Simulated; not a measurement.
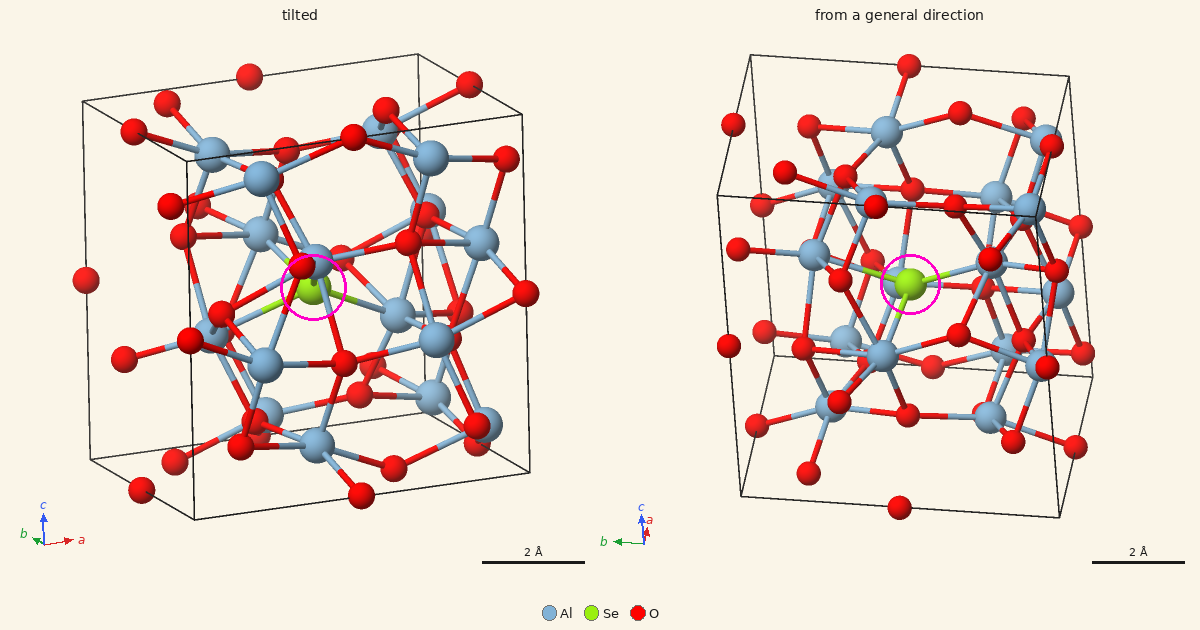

We look at a ball-and-stick model of the crystal slightly off an axis and from a general direction. The parallelepiped is the supercell. The host is Al2O3, in a cell of 40 sites, and the cell is neutral. A ring marks the defect's site.

What imperfection does the supercell contain?

Selenium on an oxygen site (a substitutional impurity). It is bonded to four Al at about 2.1 to 2.2 Å. Some metal-metal contacts may not be counted.

The atoms were relaxed in the host's cell with the program, DFT PBE, scalar-relativistic, plane waves, PAW.

The PBE relaxation behind this (40 atoms in its input) needed 23 s on 8 threads of Arm Neoverse V2, with a peak memory of 1 GiB. The machine was shared, and the program was a development build.
